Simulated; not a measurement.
# SnO2: what the fields show

```
Sn O
1.0
     5.14830    0.00000    0.00000
     0.00000    5.14830    0.00000
     0.00000    0.00000    5.14830
Sn O
4 8
Direct
  0.00000 0.00000 0.00000
  0.50000 0.50000 0.00000
  0.50000 0.00000 0.50000
  0.00000 0.50000 0.50000
  0.75000 0.25000 0.25000
  0.25000 0.75000 0.25000
  0.25000 0.25000 0.75000
  0.75000 0.75000 0.75000
  0.25000 0.25000 0.25000
  0.75000 0.75000 0.25000
  0.75000 0.25000 0.75000
  0.25000 0.75000 0.75000
```

Space group Fm-3m; a cell that goes back to a database of computed crystals (as listed there, or changed since), not necessarily the ambient phase.

These are results of an electronic-structure code, Kohn-Sham DFT of a periodic cell, PBE, built-in PAW, not measurements.

Core electrons are frozen (PAW), and the valence fields are smoothed inside the atomic spheres.

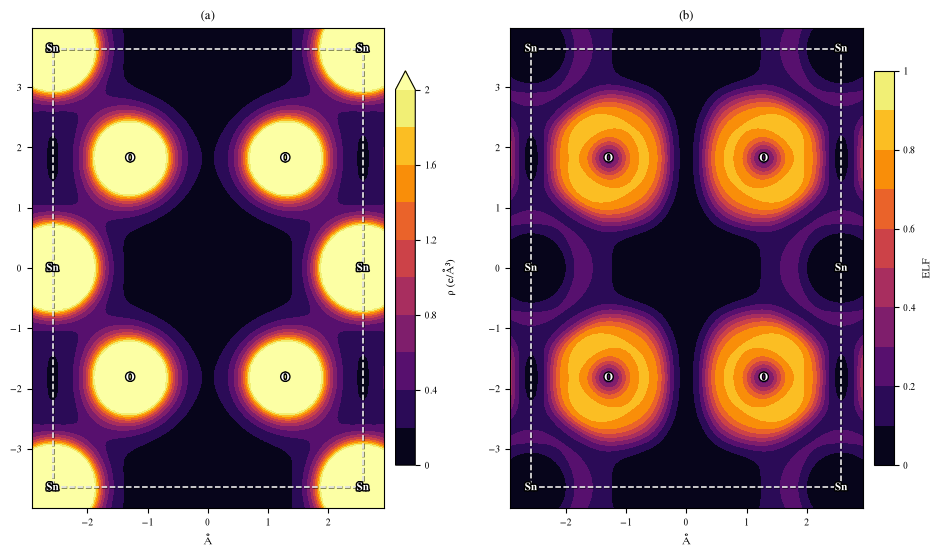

Figure 1. (a) valence electron density; (b) ELF on the (110) plane of the conventional cell.

Q: What do the fields say about this system?

A:
- The plane passes through Sn and O nuclei.
- Sn–O (2.23 Å): ρ is about 0.47 e/Å³ halfway; the ELF peaks at about 0.85 in the valence shell of O, 0.6 Å from its nucleus, and is about 0.25 at the midpoint (no shared electron pair shows on this line).
- Between the atoms the lowest density in this plane is 0.01 e/Å³.

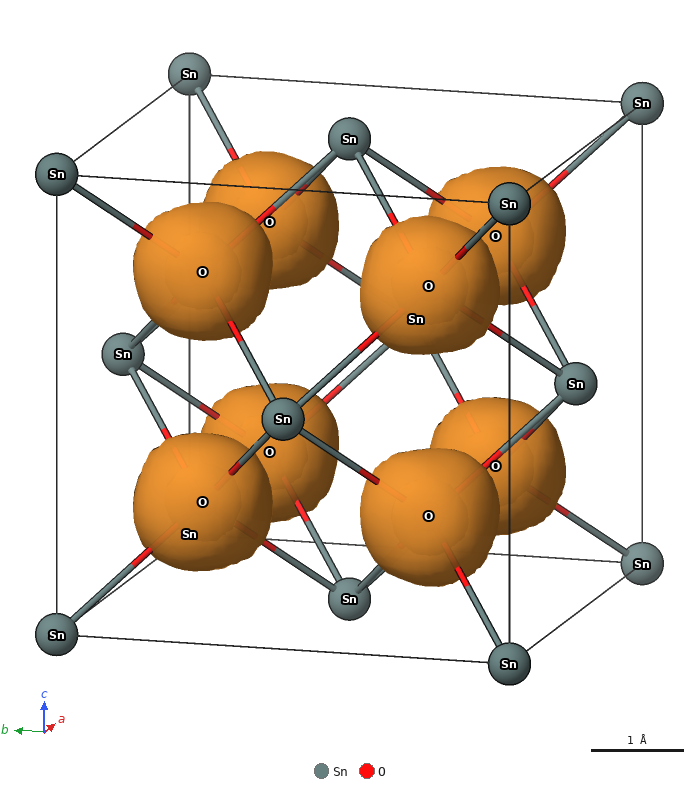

Figure 2. Isosurface of the ELF at 0.75 (orange), seen at an oblique angle. Only the valence region is drawn (cores and ρ < 0.01 e/Å³ removed). Sticks mark near contacts.

Q: Identify the bonds, lone pairs and shells in this picture.

A: The surface consists of eight regions wrapped around O (the valence shell of each), counted in one cell of 12 atoms. Any copies at cell faces, edges or corners count once.

Timing: the PBE single point behind this (3 atoms in its input) needed 1.4 s of wall time on 2 threads of Intel Xeon Platinum 8259CL (Skylake/Cascade Lake), with a peak memory of 0.36 GiB. The command was `dft run input.yaml --threads 2 --pin off --max-ram 5632MiB --backend cpu --events-out ev --progress --plain --runs-dir out`. The host was shared, and the program was a development build.
